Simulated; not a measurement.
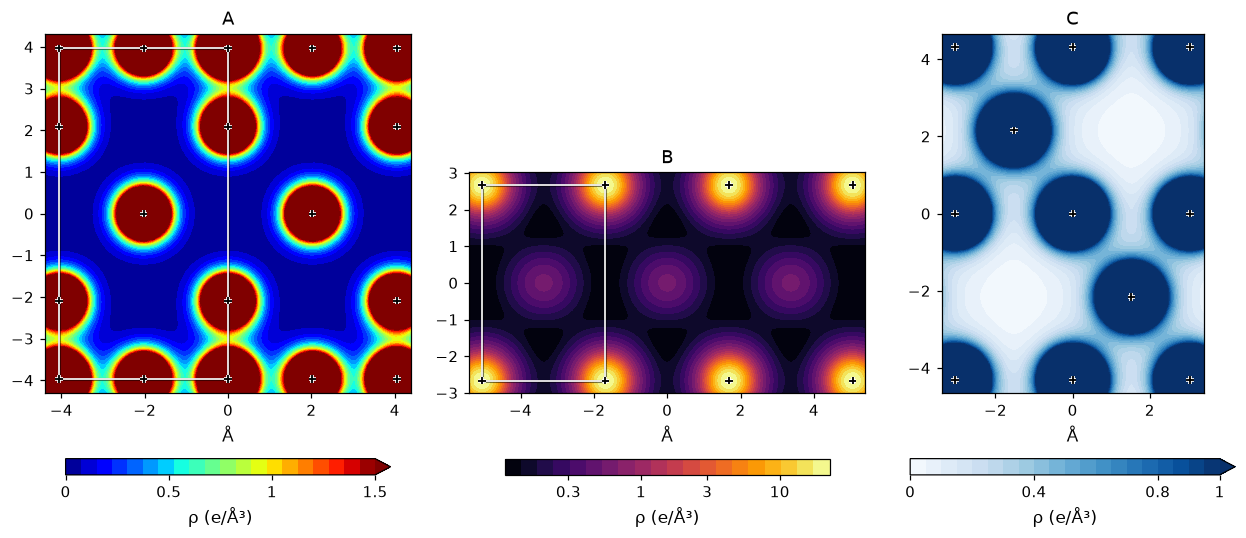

The valence pseudo-density of 3 systems, each on a plane through atoms (crosses mark nuclei in the plane).

The calculation used DFT r2SCAN, scalar-relativistic, plane waves, PAW.

System 1: Hg4Pt, the (101) plane of the conventional cell. Space group Im-3m; changed on purpose from its base cell (equal strain along all axes, cell held, atoms relaxed: -3.0 %); computed pressure about 9 GPa in this cell.

```cif
data_structure
_symmetry_space_group_name_H-M 'P 1'
_symmetry_Int_Tables_number 1
_cell_length_a 6.0961
_cell_length_b 6.0961
_cell_length_c 6.0961
_cell_angle_alpha 90.000
_cell_angle_beta 90.000
_cell_angle_gamma 90.000
_cell_volume 226.55
loop_
_atom_site_label
_atom_site_type_symbol
_atom_site_fract_x
_atom_site_fract_y
_atom_site_fract_z
_atom_site_occupancy
Hg1 Hg 0.25000 0.25000 0.25000 1
Hg2 Hg 0.75000 0.25000 0.25000 1
Hg3 Hg 0.25000 0.25000 0.75000 1
Hg4 Hg 0.25000 0.75000 0.25000 1
Hg5 Hg 0.75000 0.75000 0.75000 1
Hg6 Hg 0.25000 0.75000 0.75000 1
Hg7 Hg 0.75000 0.75000 0.25000 1
Hg8 Hg 0.75000 0.25000 0.75000 1
Pt1 Pt 0.00000 0.00000 0.00000 1
Pt2 Pt 0.50000 0.50000 0.50000 1
```

System 2: Sb, the (010) plane of the conventional cell. Space group P6₃/mmc; computed pressure about 2 GPa in this cell.

System 3: SnF4, the (100) plane of the conventional cell. Space group Immm; changed on purpose from its base cell (strain -0.0450 x Voigt [1, 0, 0, 0, 0, 0], atoms carried along); not relaxed (largest force 0.4 eV/Å); computed pressure about 9 GPa in this cell.

```
Sn F
1.0
     3.86775    0.00000    0.00000
     0.00000    4.05000    0.00000
     0.00000    0.00000    7.93000
Sn F
2 8
Direct
  0.00000 0.00000 0.00000
  0.50000 0.50000 0.50000
  0.00000 0.00000 0.23700
  0.50000 0.50000 0.73700
  0.00000 0.00000 0.76300
  0.50000 0.50000 0.26300
  0.00000 0.50000 0.00000
  0.50000 0.00000 0.50000
  0.50000 0.00000 0.00000
  0.00000 0.50000 0.50000
```

Match each panel to its system.

Answer. Panel A is system 3, SnF4: the plane holds Sn and F. Sn–F (1.88 Å): ρ at the midpoint is about 0.92 e/Å³. Panel B is system 2, Sb: the plane holds Sb. Sb–Sb (3.37 Å): ρ is about 0.16 e/Å³ halfway. Panel C is system 1, Hg4Pt: the plane holds Hg and Pt. Hg–Pt (2.64 Å): ρ at the midpoint is about 0.47 e/Å³.

Run times: 3 timed runs behind this (r2SCAN single point; inputs of 2 to 10 atoms) took 17 to 34 s of wall time each, on one thread of Arm Neoverse V1 or virtual AMD Turin (Zen 5). Launch command: `dft run input.yaml --threads 1 --pin off --max-ram 2560MiB --backend cpu --events-out ev --progress --plain --runs-dir out`. The hosts were shared with other jobs. The program was a development build.
